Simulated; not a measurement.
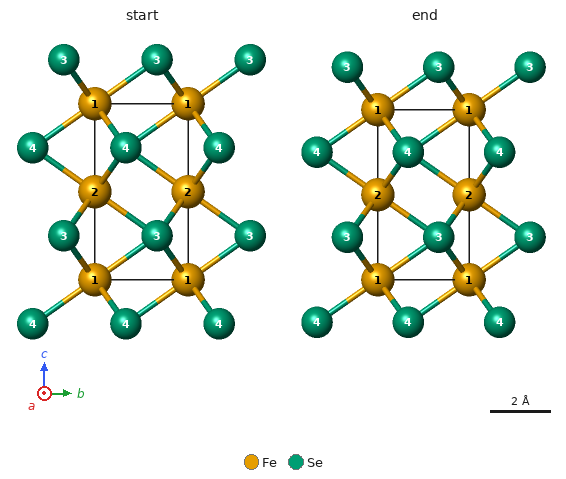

The structure of solid FeSe (set up in P6_3/mmc) before (left) and after (right) a relaxation, at one scale.

Style: ball-and-stick. Shown: the cell of the calculation, along the a axis.

Method: DFT PBEsol, scalar-relativistic, plane waves, PAW.

The input:
```yaml
crystal:
  lattice:
    - [3.6360007066, 0.0, 0.0]
    - [-1.8180003533, 3.1488689801, 0.0]
    - [0.0, 0.0, 5.946]
  atoms:
    - { symbol: Fe, position: [0.0, 0.0, 0.0], spin: 3.06 }
    - { symbol: Fe, position: [0.0, 0.0, 0.5], spin: 3.06 }
    - { symbol: Se, position: [0.3333333333, 0.6666666667, 0.25] }
    - { symbol: Se, position: [0.6666666667, 0.3333333333, 0.75] }
basis:
  ecutwfc: 420
kpoints:
  mp_grid: { grid: [15, 15, 8] }
hamiltonian:
  xc: pbesol
scf:
  occupations: { method: gaussian, width: 0.1 }
output:
  forces: true
  stress: true
  eigenvalues: true
  populations: true
magnetization:
  spin_polarized: true
relax:
  adjacent_minimum: "off"
  f_tol: 0.005
  max_steps: 80
  cell: { stress_tol: 0.05 }
```

> Summarise the run.

The run was cut off at its time limit before the relaxation converged, so the last structure is only a point on the way. The energy falls by 56.7 meV per atom in 1 geometry step. All forces vanish by symmetry, so only the cell relaxes. Pressure: −7.79 GPa at the start and −5.73 GPa at the end. No atom moves by more than 0.005 Å relative to the cell. The drawn cell changes as follows: a = b 3.636 → 3.560 Å (−2.1 %), c 5.946 → 5.744 Å (−3.4 %); the volume changes by −7.4 %. Some distances before and after: Fe1–Se3 2.572 → 2.507 Å. The space group stays P6_3/mmc (No. 194). The run took about 3 core-minutes on a shared host.
